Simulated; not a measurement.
Single-point calculation, with input and output: HfS (part 1 of 2)

- system: HfS (slab, 8 atoms in the cell)
- method: DFT PBEsol, scalar-relativistic, plane waves, PAW, no spin polarisation

The structure derives from a Materials Project entry. It belongs to a series of runs on one base structure; here: (0 0 1) slab cut from the bulk. Figures and captions count atoms from 1; the log counts them from 0 in places.

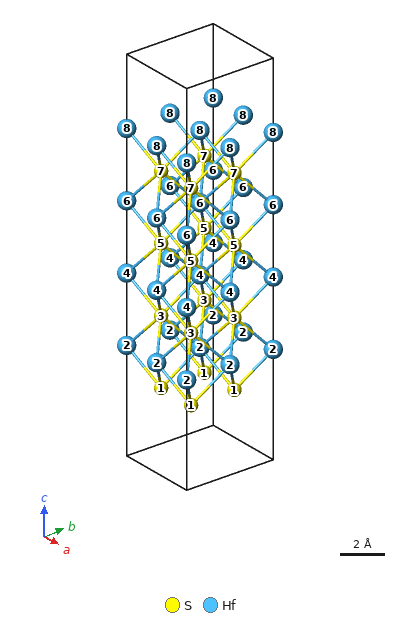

The structure as given in the input (ball-and-stick view of the 2 × 2 repeat of the cell, with the vacuum cut short, seen slightly off an axis; atoms are numbered from 1 in the order of the input). An atom can appear more than once, as a periodic image. Near neighbours in the periodic cell (some may lie outside the picture): S has 3 Hf at 2.58 Å; Hf has 6 S at 2.58 Å; S has 6 Hf at 2.58 Å; Hf has 3 S at 2.58 Å.

The input
```yaml
crystal:
  lattice:
    - [3.3584261229, 0.0, 0.0]
    - [-1.6792130614, 2.9084823391, 0.0]
    - [0.0, 0.0, 26.926231316]
  atoms:
    - { symbol: S, position: [0.6666666667, 0.3333333333, 0.2785387941] }
    - { symbol: Hf, position: [0.0, 0.0, 0.3418134243] }
    - { symbol: S, position: [0.6666666667, 0.3333333333, 0.4050880546] }
    - { symbol: Hf, position: [0.0, 0.0, 0.4683626849] }
    - { symbol: S, position: [0.6666666667, 0.3333333333, 0.5316373151] }
    - { symbol: Hf, position: [0.0, 0.0, 0.5949119454] }
    - { symbol: S, position: [0.6666666667, 0.3333333333, 0.6581865757] }
    - { symbol: Hf, position: [0.0, 0.0, 0.7214612059] }
basis:
  ecutwfc: 420
kpoints:
  mp_grid: { grid: [12, 12, 1] }
hamiltonian:
  xc: pbesol
scf:
  occupations: { method: gaussian, width: 0.1 }
output:
  forces: true
  stress: true
  eigenvalues: true
  write_density: true
  write_potential: true
  elf: true
  volumetric_format: npy
efield:
  axis: 3
  dipole_correction: true
  ramp_width: 0.04
```

Machine: 1 thread of Intel Xeon @ 2.50GHz (Skylake/Cascade Lake), 192 GiB of memory available, shared host.

Command:
```bash
dft run input.yaml --threads 1 --pin off --max-ram 2560MiB --backend cpu --events-out ev --progress --plain --runs-dir out
```

Output
```
Engine: dft, x86_64-unknown-linux-gnu
Pseudopotentials: kind: paw
Pseudopotential: S, paw, valence charge 6, recommended cutoff 420 eV (normal), S.paw
Pseudopotential: Hf, paw, valence charge 26, recommended cutoff 420 eV (normal), Hf.paw
Functional definition: PBEsol
  exchange = pbesol_x
  correlation = pbesol_c
Crystal: 8 atoms, lattice volume = 263.013 Å³
Basis set: ecut = 420 eV, 5189 PW (Γ), exchange–correlation on 48×48×360 points (8 copies of the dense FFT grid, shifted against one another)
Bands: 77, of which v1, the nominal top of the filled ones, is band 64 counted from 1 (63 counted from 0)
Symmetry: 6 space group operations
Space group: P3m1 (ITA 156), of the structure as read, at distance tolerance 6.4e-5 Å
k-points: 19 of 144 (time reversal used)
Non-local potential: S, projectors of the file, l = 0: 2, l = 1: 2, l = 2: 2
Non-local potential: Hf, projectors of the file, l = 0: 3, l = 1: 2, l = 2: 2, l = 3: 3
PAW form: soft (Blöchl's): semilocal exchange-correlation on the pseudo side does not see the compensation charge
PAW frozen core: S, regenerated for the run's functional, and the local potential with it (the file was generated under x = pbe(κ = 0.804, μ = 0.2195149727645171), c = pbe(β = 0.06672455060314922))
PAW frozen core: Hf, regenerated for the run's functional, and the local potential with it (the file was generated under x = pbe(κ = 0.804, μ = 0.2195149727645171), c = pbe(β = 0.06672455060314922))
PAW one-centre angular grid: S, 110 points (default); XC on 64 Gauss nodes
PAW one-centre angular grid: Hf, 590 points (default); XC on 64 Gauss nodes
Initial density: superposition of atomic densities (neutral atoms: chi_scale 0, normalization atom), corrected by the library's trained network
Initial wavefunctions: pseudopotential atomic-orbital guess
Functional: x = pbesol(κ = 0.804, μ = 0.12345679012345678), c = pbesol(β = 0.046)
SCF iter   1: F=—  HF=-65941.922825 eV  |F-HF|=—  |Δ(HF+E_count)|=         —  Δρ=7.18e-3  dr2=4.72e0  ethr=1.77e-3  p=0.063 e·Å  D=4.35e-2 V/Å  ΔV_dip=-1.17 eV  dr2_dipole=3.74e0  V_vac-E_F(+/−)=4.84/6.00 eV  ⟨swp⟩=7.1  Hψ=6081  notcnv=0  defer=10
efield: sawtooth ramp at fractional position 0.9800 (placed from the atoms, in the widest stretch of the axis that holds none; the zero of the levels goes with the place), width 0.0400; the density the first Hamiltonian is built on has a dipole p = 0.063 e·Å; the dipole correction subtracts the counter field D = 4.35e-2 V/Å, which shifts the + side's vacuum level by -1.17 eV against the − side's; the planar-averaged density in the ramp window peaks in size at 4.7e-5 e/Å³
preconditioner: auto → LDOS  [metal: Δε(μ)=0.017 eV  Ē_g=16.519 eV  σ=0.100 eV  W_gap=0.10  n_scr=74 (ndim 8)  ℏωp=25.1 eV  f_vac=0.440  D(μ)=5.46/eV (n_scr^D=16)  β→1.0]
SCF iter   2: F=—  HF=-65941.867119 eV  |F-HF|=—  |Δ(HF+E_count)|=   5.57e-2  Δρ=2.70e-3  dr2=1.40e-1  ethr=1.77e-3  p=0.090 e·Å  D=6.18e-2 V/Å  ΔV_dip=-1.66 eV  dr2_dipole=8.11e-2  V_vac-E_F(+/−)=4.48/6.14 eV  ⟨swp⟩=2.0  Hψ=1798  notcnv=0  defer=126
SCF iter   3: F=—  HF=-65941.861657 eV  |F-HF|=—  |Δ(HF+E_count)|=   5.46e-3  Δρ=1.02e-3  dr2=3.08e-2  ethr=1.10e-4  p=0.089 e·Å  D=6.10e-2 V/Å  ΔV_dip=-1.64 eV  dr2_dipole=2.09e-2  V_vac-E_F(+/−)=4.48/6.12 eV  ⟨swp⟩=2.0  Hψ=1760  notcnv=0  defer=126
SCF iter   4: F=—  HF=-65941.861199 eV  |F-HF|=—  |Δ(HF+E_count)|=   4.58e-4  Δρ=4.11e-4  dr2=2.54e-3  ethr=2.41e-5  p=0.091 e·Å  D=6.27e-2 V/Å  ΔV_dip=-1.69 eV  dr2_dipole=8.19e-4  V_vac-E_F(+/−)=4.43/6.12 eV  ⟨swp⟩=2.0  Hψ=1620  notcnv=0  defer=126
SCF iter   5: F=—  HF=-65941.861119 eV  |F-HF|=—  |Δ(HF+E_count)|=   8.04e-5  Δρ=2.00e-4  dr2=5.40e-4  ethr=1.99e-6  p=0.093 e·Å  D=6.37e-2 V/Å  ΔV_dip=-1.72 eV  dr2_dipole=9.08e-5  V_vac-E_F(+/−)=4.40/6.11 eV  ⟨swp⟩=2.9  Hψ=2580  notcnv=0  defer=126
SCF iter   6: F=—  HF=-65941.861091 eV  |F-HF|=—  |Δ(HF+E_count)|=   2.85e-5  Δρ=8.58e-5  dr2=8.36e-5  ethr=4.22e-7  p=0.093 e·Å  D=6.42e-2 V/Å  ΔV_dip=-1.73 eV  dr2_dipole=7.00e-6  V_vac-E_F(+/−)=4.38/6.11 eV  ⟨swp⟩=2.2  Hψ=2092  notcnv=0  defer=126
SCF iter   7: F=—  HF=-65941.860891 eV  |F-HF|=—  |Δ(HF+E_count)|=   1.99e-4  Δρ=4.14e-5  dr2=1.84e-5  ethr=6.53e-8  p=0.094 e·Å  D=6.46e-2 V/Å  ΔV_dip=-1.74 eV  dr2_dipole=8.14e-6  V_vac-E_F(+/−)=4.37/6.11 eV  ⟨swp⟩=2.8  Hψ=2493  notcnv=0  defer=126
SCF iter   8: F=—  HF=-65941.860892 eV  |F-HF|=—  |Δ(HF+E_count)|=   3.77e-7  Δρ=2.17e-5  dr2=8.42e-6  ethr=1.44e-8  p=0.094 e·Å  D=6.49e-2 V/Å  ΔV_dip=-1.75 eV  dr2_dipole=2.60e-6  V_vac-E_F(+/−)=4.36/6.11 eV  ⟨swp⟩=2.4  Hψ=2169  notcnv=0  defer=126
SCF iter   9: F=—  HF=-65941.860893 eV  |F-HF|=—  |Δ(HF+E_count)|=   7.56e-7  Δρ=1.03e-5  dr2=6.88e-7  ethr=6.58e-9  p=0.095 e·Å  D=6.50e-2 V/Å  ΔV_dip=-1.75 eV  dr2_dipole=4.94e-8  V_vac-E_F(+/−)=4.36/6.11 eV  ⟨swp⟩=1.9  Hψ=1847  notcnv=0  defer=126
SCF iter  10: F=—  HF=-65941.860893 eV  |F-HF|=—  |Δ(HF+E_count)|=   1.90e-7  Δρ=4.99e-6  dr2=3.69e-7  ethr=7.81e-11  p=0.095 e·Å  D=6.51e-2 V/Å  ΔV_dip=-1.75 eV  dr2_dipole=1.00e-7  V_vac-E_F(+/−)=4.35/6.11 eV  ⟨swp⟩=19.5  Hψ=14351  notcnv=0
SCF iter  11: F=-65941.860893 eV  HF=-65941.860893 eV  |F-HF|=1.96e-8  |Δ(HF+E_count)|=   4.35e-8  Δρ=1.73e-6  dr2=3.96e-8  ethr=7.81e-11  p=0.095 e·Å  D=6.51e-2 V/Å  ΔV_dip=-1.75 eV  dr2_dipole=5.08e-9  V_vac-E_F(+/−)=4.35/6.11 eV  ⟨swp⟩=9.1  Hψ=11460  notcnv=0
SCF 1 converged in 11 iterations: F = -65941.860893 eV  dr2 = 3.96e-8
  greatest PAW one-centre occupation: 0.998 electrons in one spin orbital (limit 2), on the Hf atom at site 7 (counted from 0), in its partial waves of l = 3
```

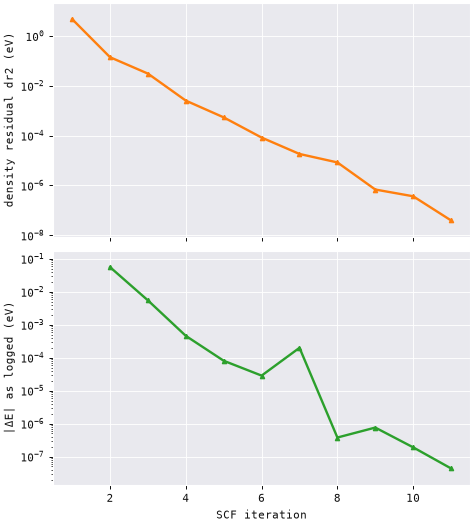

Convergence of the self-consistent field: density residual dr2 and size of the energy change against the SCF iteration. The residual falls at every step.

```
WARN: The output density's exchange-correlation potential varies sharply where the density is thin. Do not read a vacuum level from v_tot or v_xc, or from such a field of the output density. On a cell that repeats whose density bears no net charge and no dipole along the vacuum's axis use v_es (v_loc + v_h of the components); under efield.dipole_correction with no amplitude use v_es + v_field, which holds any external_charges[].barrier, or the levels of the report's work_function block, which leave it out; under a non-zero efield.amplitude the vacuum is tilted and has no level; on a cell that repeats and bears such a dipole with no correction it is tilted too, and efield.dipole_correction with no amplitude gives each side of its ramp a level where efield: is served; in a cell that repeats whose density bears a net charge (total_charge, or a fill off its count) it is curved and has none; of a slab under crystal.periodic whose density bears no net charge use v_es, which has a level on each side, short of where the two are joined; of another it falls or rises all the way out and has none; of a slab beside external_charges read slab_vacuum_level instead, which it has where they leave it neutral. The grid or the basis barely resolves most such structure, and the values can differ between equally converged runs; as a rule a tighter scf.convergence.dr2_threshold does not remove it. Where the density itself ripples (under the LDA too) a higher basis.ecutwfc lessens it. The files hold the spikes' plane waves up to the density's cutoff. Files: v_tot_of_output_density and the like, and their columns of v_z.tsv (output.write_potential); v_xc_of_output_density and the like, and their columns of v_comp_z.tsv (output.write_potential_components). Measured: with its Gaussian average of σ = 0.25 Å subtracted twice, the exchange-correlation potential is over 0.1 eV at 37 of the grid points where the equally averaged density (valence and model cores) is under 1e-3 e/Å³, and 0.147 eV at the most among them, at an averaged density of 1.2e-8 e/Å³. The input density's (outcome.potential() and, of a run that writes arrays, v_tot and v_xc) is over 0.1 eV, so measured, at 11 points of its own thin density, 0.121 eV at the most. See output.write_potential in the manual, Limitations
SCF converged after 11 iterations
Free energy (F): -65941.860893 eV
Harris-Foulkes:  -65941.860893 eV  (|F-HF|=1.96e-8)
Internal energy: -65941.825311 eV  (E = F + TS)
E sigma→0 (E₀):  -65941.843102 eV
Entropy (-TS):   -0.035581 eV (-4.448 meV/atom)
Fermi energy:    6.770238 eV
Dipole field:    D = 0.065064 V/Å  (p = 0.094570 e·Å, saw-weighted, corrected)
Work function:   Φ+ = 4.3535 eV   Φ− = 6.1055 eV
Levels:          The Fermi level and band energies are counted from a zero that moves with the ramp; work functions are not
--- Per-component energies (eV) ---
  E_band       = -1282.270567
  E_kinetic    = 2132.521889
  E_local      = -192873.703185  (includes V_loc(G=0)·N_el)
  E_nonlocal   = -4842.412483
  E_hartree    = 95029.394521
  E_xc         = -1579.537507
  E_vxc        = -1419.621700  (∫ρ·V_xc dr)
  E_paw        = -29562.565852  (= ΣΔE_a)
  E_vpaw       = 5666.569433  (= ΣTr[D̂ρ^β])
  E_aug_tail   = 0.000001  (compensation charges beyond the density's cutoff)
  E_efield     = 0.003077  (sawtooth field / dipole correction)
  E_vefield    = -4.427930  (∫n·V_field dr)
  E_ewald      = 65749.222064
  E_core_change = 5.252164  (= ΣΔE_core)
  E_smearing   = -0.035581  (= −TS)
  E_closure    = 0.000000  (closes the sum)
  Σ components = -65941.860893   (vs F -65941.860893, Δ=0.00e0)
--- Forces (eV/Å), atoms counted from 1 ---
  atom   1  S      0.00000000     0.00000000     2.00638399
  atom   2  Hf    -0.00000000    -0.00000000    -2.47038743
  atom   3  S      0.00000000     0.00000000     0.41754234
  atom   4  Hf    -0.00000000     0.00000000    -0.03875390
  atom   5  S     -0.00000000     0.00000000    -0.03225735
  atom   6  Hf    -0.00000000     0.00000000     0.19584202
  atom   7  S     -0.00000000     0.00000000     0.00433915
  atom   8  Hf    -0.00000000     0.00000000    -0.08268821
  max |Σ_I F_I| component: 2.06e-5 eV/Å
--- Stress (GPa, compression-positive) ---
       -1.131827      -0.000000      -0.000000
       -0.000000      -1.131827      -0.000000
       -0.000000      -0.000000      -1.509387
  P = ⅓ Tr σ = -1.2577 GPa (-12.577 kbar)
--- Band table (eV; the first three rows and the last of 19) ---
```

Run time: the PBEsol single point behind this (8 atoms in its input) needed 64 s on one thread of Intel Xeon Platinum 8259CL (Skylake/Cascade Lake). The machine was shared with other jobs. The program was a development build.
